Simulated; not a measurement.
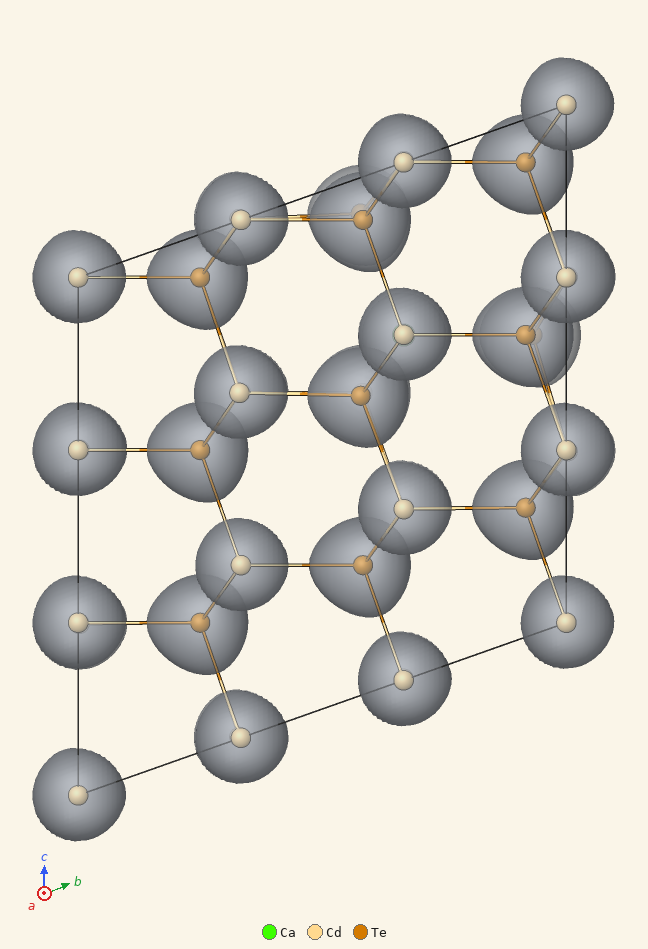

The picture shows: CaCd₂₆Te₂₇ (cell with a defect). Isosurface of the valence electron density at 0.4 e/Å³ (grey), seen along the a axis. Sticks mark near contacts.

Method: DFT PBE, scalar-relativistic, plane waves, PAW.

In a PAW calculation such maps are meaningful between the atoms, not at the nuclei.

How is the density connected at this value?

At this value the density breaks into separate islands; it holds about 85 % of the electrons treated as valence (semicore included). It bridges none of the near contacts. It is pinched off along the sampled Cd–Te (2.84 Å) and Ca–Te (3.03 Å) contacts. On the grid the lowest density along these lines, outside the cores, is 0.32 e/Å³ (Cd–Te, 2.84 Å) and 0.2 e/Å³ (Ca–Te, 3.03 Å).

Does the calculation make it a metal, or give it a gap?

It is gapped, with a Kohn–Sham gap of 0.67 eV at the computed k-points (the band edges may lie off the mesh, which would make the gap smaller).

The PBE relaxation behind this (54 atoms in its input) took 3.8 min of wall time on 8 threads of Arm Neoverse V2, with a peak memory of 12 GiB. The host was shared, so the time is rough. The program was a development build.
